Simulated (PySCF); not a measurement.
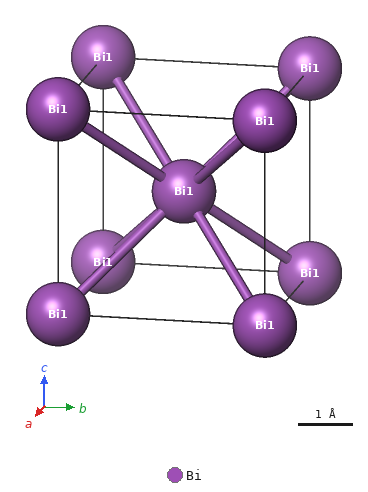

The structure (ball-and-stick view of the cell 2 times as large as that of the calculation, set on its symmetry axes, seen slightly off an axis; atoms are numbered from 1 in the order of the input). An atom can appear more than once, as a periodic image. Near neighbours in the periodic cell (some may lie outside the picture): Bi has 8 Bi at 3.43 Å.

# Density-of-states run of Bi

The run: density-of-states run of Bi (Im-3m, 1 atom in the cell). Method and program: Kohn-Sham DFT of a periodic cell in Gaussian orbitals, BLYP, DZVP-MOLOPT-SR/GTH-BLYP, no spin polarisation (PySCF 2.14.0).

The structure derives from a Materials Project entry.

**What the program printed**
```
UserWarning: Electron number 5 and spin 0 are not consistent in cell

  warnings.warn('Electron number %d and spin %d are not consistent '
Discarded 0 diffused primitive functions, 0 contracted functions

PySCF version 2.14.0

[INPUT] verbose = 4
[INPUT] num. atoms = 1
[INPUT] num. electrons = 5
[INPUT] charge = 0
[INPUT] spin (= nelec alpha-beta = 2S) = 0
[INPUT] symmetry False subgroup None
[INPUT] Mole.unit = A
[INPUT] Symbol           X                Y                Z      unit          X                Y                Z       unit  Magmom
[INPUT]  1 Bi     0.000000000000   0.000000000000   0.000000000000 AA    0.000000000000   0.000000000000   0.000000000000 Bohr   0.0

nuclear repulsion = -6.07452348123798
number of shells = 3
number of NR pGTOs = 45
number of NR cGTOs = 13
basis = DZVP-MOLOPT-SR-GTH-q5
ecp = {}
lattice vectors  a1 [-3.744361040, 3.744361040, 3.744361040]
                 a2 [3.744361040, -3.744361040, 3.744361040]
                 a3 [3.744361040, 3.744361040, -3.744361040]
dimension = 3
low_dim_ft_type = None
Cell volume = 209.987
exp_to_discard = 0.02
rcut = 29.954154198327636 (nimgs = [6 6 6])
precision = 1e-08
pseudo = GTH-BLYP-q5
ke_cutoff = 50
    = [23 23 23] mesh (12167 PWs)
[Cell] Point group symbol:  m-3m
time reversal: False
k-points in IBZ                         weights
  0:  0.000000,  0.000000,  0.000000    1/64
  1:  0.500000,  0.500000, -0.000000    6/64
  2:  0.500000,  0.500000,  0.500000    1/64
  3:  0.750000,  0.250000, -0.000000    12/64
  4:  0.750000,  0.500000,  0.500000    12/64
  5:  0.750000,  0.750000,  0.250000    6/64
  6:  0.750000,  0.750000,  0.500000    24/64
  7:  0.750000,  0.750000,  0.750000    2/64

******** <class 'pyscf.pbc.scf.smearing.SmearingKsymAdaptedKRKS'> ********
method = SmearingKsymAdaptedKRKS
initial guess = minao
damping factor = 0
level_shift factor = 0
DIIS = <class 'pyscf.scf.diis.CDIIS'>
diis_start_cycle = 1
diis_space = 8
diis_damp = 0
SCF conv_tol = 1e-07
SCF conv_tol_grad = None
SCF max_cycles = 60
direct_scf = True
direct_scf_tol = 1e-13

******** PBC SCF flags ********
N kpts (BZ) = 64
N kpts (IBZ) = 8
Exchange divergence treatment (exxdiv) = ewald
    madelung (= occupied orbital energy shift) = 0.12149046962475872
    Total energy shift due to Ewald probe charge = -1/2 * Nelec*madelung = -0.303726174062
DF object = <pyscf.pbc.df.fft.FFTDF object>
XC functionals = blyp
small_rho_cutoff = 0
Uniform grid, mesh = [23 23 23]
Set gradient conv threshold to 0.000316228
nelec by numeric integration = 5.000000000199085
init E= -5.45006901118156
    sigma = 0.00183747  Optimized mu = 0.260313638754  entropy = 0.272641046536
nelec by numeric integration = 5.000000000000004
    Total E(T) = -5.46908170612592  Free energy = -5.4695826758697  E0 = -5.46933219099781
cycle= 1 E= -5.46908170612592  delta_E= -0.019  |g|= 0.0209  |ddm|= 4.92
    sigma = 0.00183747  Optimized mu = 0.254432870811  entropy = 0.255163301077
nelec by numeric integration = 5.000000000000006
    Total E(T) = -5.46917376682717  Free energy = -5.469642621738  E0 = -5.46940819428258
cycle= 2 E= -5.46917376682717  delta_E= -9.21e-05  |g|= 0.00136  |ddm|= 0.145
    sigma = 0.00183747  Optimized mu = 0.254733113803  entropy = 0.255679137026
nelec by numeric integration = 5.000000000000005
    Total E(T) = -5.46917312543175  Free energy = -5.46964292817566  E0 = -5.46940802680371
cycle= 3 E= -5.46917312543175  delta_E= 6.41e-07  |g|= 1.29e-05  |ddm|= 0.0085
    sigma = 0.00183747  Optimized mu = 0.25473145504  entropy = 0.255654758842
nelec by numeric integration = 5.000000000000008
    Total E(T) = -5.46917317024559  Free energy = -5.46964292819532  E0 = -5.46940804922046
cycle= 4 E= -5.46917317024559  delta_E= -4.48e-08  |g|= 1.84e-07  |ddm|= 0.000109
    sigma = 0.00183747  Optimized mu = 0.25473147599  entropy = 0.255654389895
```

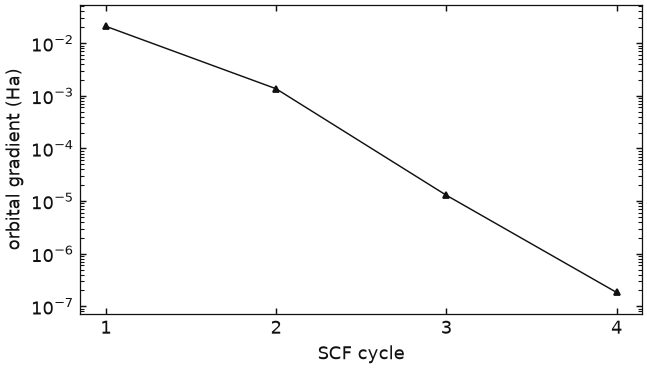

Convergence of the self-consistent field: orbital gradient against the SCF cycle. The residual falls at every step.

```
nelec by numeric integration = 5.000000000000007
    Total E(T) = -5.46917317092353  Free energy = -5.46964292819533  E0 = -5.46940804955943
Extra cycle  E= -5.46917317092353  delta_E= -6.78e-10  |g|= 8.28e-09  |ddm|= 1.73e-06
converged SCF energy = -5.46917317092353
levels (eV)
k  0.0000  0.0000  0.0000   -5.989 12.410 12.410 12.410 19.428 19.428 19.428 22.568
k  0.5000  0.5000 -0.0000   -3.098 2.493 9.046 11.051 14.080 15.436 24.645 25.438
k  0.5000  0.5000  0.5000   -0.995 5.719 5.719 5.719 11.349 11.349 30.805 30.805
k  0.7500  0.2500 -0.0000   -4.956 6.731 10.337 11.710 15.984 16.871 21.875 22.214
k  0.7500  0.5000  0.5000   -2.236 3.688 6.982 7.888 14.389 16.526 20.775 23.111
k  0.7500  0.7500  0.2500   -3.921 6.640 8.244 8.244 14.068 21.057 22.089 22.089
k  0.7500  0.7500  0.5000   -3.237 4.021 6.311 10.139 16.414 18.708 23.235 24.522
k  0.7500  0.7500  0.7500   -2.524 5.180 5.180 5.180 23.686 23.686 23.686 27.152
Mulliken charges [-0.]
   -8.00    0.0000
   -7.50    0.0000
   -7.00    0.0000
   -6.50    0.0003
   -6.00    0.0829
   -5.50    0.0018
   -5.00    0.9557
   -4.50    0.0101
   -4.00    0.4336
   -3.50    0.4535
   -3.00    0.9755
   -2.50    0.3765
   -2.00    0.2893
   -1.50    0.0003
   -1.00    0.0831
   -0.50    0.0004
   -0.00    0.0000
    0.50    0.0000
    1.00    0.0000
    1.50    0.0000
    2.00    0.0022
    2.50    0.4982
    3.00    0.0017
    3.50    0.4593
    4.00    2.0895
    4.50    0.0123
    5.00    0.2432
    5.50    0.1368
    6.00    0.2774
    6.50    1.5313
    7.00    1.2175
    7.50    0.0378
    8.00    1.0201
    8.50    0.2330
    9.00    0.4761
    9.50    0.0053
   10.00    1.3804
   10.50    0.6647
   11.00    0.4822
   11.50    0.4796
   12.00    0.1600
   12.50    0.2082
   13.00    0.0001
   13.50    0.0007
   14.00    0.9166
   14.50    0.7758
   15.00    0.0075
   15.50    0.4614
   16.00    1.0380
   16.50    2.7265
   17.00    0.6980
```

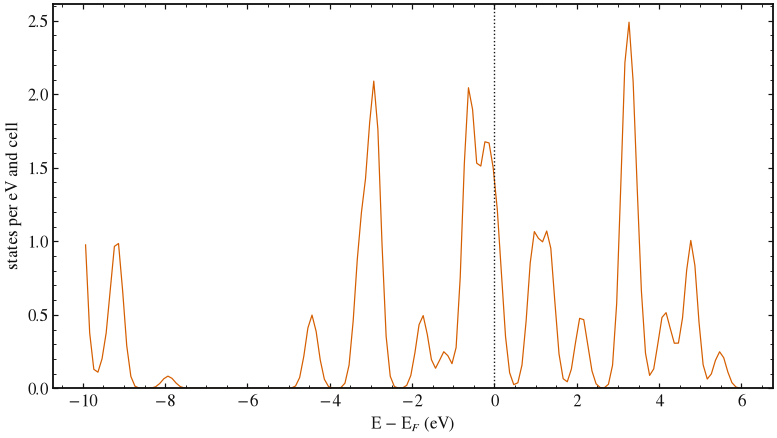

Density of states from the levels on the mesh of the run, whose fine structure reflects that mesh, with energies from the Fermi level of the run. At the top of the window the curve may fall because the computed bands end.

This output came from the following input.

**Input**
```python
import json
import numpy as np
from pyscf.pbc import gto, scf, dft, df

cell = gto.Cell()
cell.a = '''
 -1.9814305318    1.9814305318    1.9814305318
  1.9814305318   -1.9814305318    1.9814305318
  1.9814305318    1.9814305318   -1.9814305318'''
cell.atom = '''
Bi   0.0000000000    0.0000000000    0.0000000000'''
cell.unit = 'A'
cell.basis = 'DZVP-MOLOPT-SR-GTH-q5'
cell.pseudo = 'GTH-BLYP-q5'
cell.ke_cutoff = 50  # hartree
cell.exp_to_discard = 0.02
cell.precision = 1e-08
cell.space_group_symmetry = True
cell.symmorphic = False
cell.max_memory = 5040  # MB
cell.verbose = 4
cell.build()

res = {}
kpts = cell.make_kpts([4, 4, 4], space_group_symmetry=True, time_reversal_symmetry=True)
cell.space_group_symmetry = False  # the mesh holds the operations; no search on the supercells of the integral code
mf = dft.KRKS(cell, kpts, xc='blyp')
mf = mf.multigrid_numint()
mf = mf.smearing(sigma=0.00183747, method='fermi')  # hartree
mf.conv_tol = 1e-07
mf.max_cycle = 60

mf.kernel()
res.update(converged=bool(mf.converged), e_tot=mf.e_tot, nelec=cell.nelectron, nao=cell.nao, mesh=list(map(int, cell.mesh)), a=cell.lattice_vectors().tolist(), coords=cell.atom_coords().tolist(),
           mo_energy=[np.real(x).tolist() for x in mf.mo_energy], mo_occ=[np.real(x).tolist() for x in mf.mo_occ])
res.update(e_free=mf.e_free, e_zero=mf.e_zero)
res.update(kpts=kpts.kpts_scaled_ibz.tolist(), weights=kpts.weights_ibz.tolist())
res['parts'] = {k: float(np.real(v)) for k, v in mf.scf_summary.items() if np.isscalar(v)}
json.dump(res, open('results.json', 'w'))
if not mf.converged:
    raise SystemExit('SCF not converged')

print('levels (eV)')
for i, kp in enumerate(res['kpts'][:40]):
    print('k %7.4f %7.4f %7.4f  ' % tuple(kp), ' '.join('%.3f' % (x * 27.211386) for x in res['mo_energy'][i][:8]))

mf = mf.to_khf()  # unfold to the whole mesh
kpts = mf.kpts
# Mulliken populations
dm, s = np.asarray(mf.make_rdm1()), np.asarray(mf.get_ovlp())
sites = cell.aoslice_by_atom()[:, 2:]
tot = np.einsum('kij,kji->i', dm, s).real / len(kpts)
res['mulliken'] = [cell.atom_charge(i) - tot[a0:a1].sum() for i, (a0, a1) in enumerate(sites)]
print('Mulliken charges', np.round(res['mulliken'], 5))

# density of states, Gaussians of 0.15 eV
e = np.asarray(mf.mo_energy).real.reshape(1, -1) * 27.211386
ef = mf.get_fermi()
ef = np.max(ef) * 27.211386
x = np.arange(-15, 10.01, 0.1) + round(ef, 1)
dos = np.exp(-((x[:, None, None] - e) / 0.15) ** 2 / 2).sum(-1).T / (0.15 * np.sqrt(2 * np.pi) * len(kpts)) * 2
res.update(dos_e=x.tolist(), dos=dos.tolist())
for a, b in zip(x[::5], dos.T[::5]):
    print('%8.2f' % a, ' '.join('%9.4f' % y for y in b))
res['done'] = True
json.dump(res, open('results.json', 'w'))
```

Run as:
```bash
OMP_NUM_THREADS=4 python -u run.py > log
```

**Summary**

```json
{"quantity": "outcome", "value": "converged"}
{"quantity": "space group (tolerance 0.01 Å)", "value": "Im-3m (229)"}
{"quantity": "electrons treated", "value": "5"}
{"quantity": "free energy", "value": "−148.8366 eV"}
{"quantity": "total energy", "value": "−148.8238 eV"}
{"quantity": "Fermi energy", "value": "6.932 eV"}
{"quantity": "gap on the k-point mesh", "value": "none (metallic)"}
{"quantity": "hardware", "value": "4 threads of Arm Neoverse V1, 24 GiB of memory available, shared host"}
{"quantity": "wall time", "value": "5.4 s (CPU time 17 s)"}
{"quantity": "peak memory", "value": "0.29 GiB"}
```

Points of doubt noted for this run: coarse mesh. Spin–orbit coupling is left out, which matters for Bi. The k-point mesh is coarse for a cell of this size, so the results may not be converged.
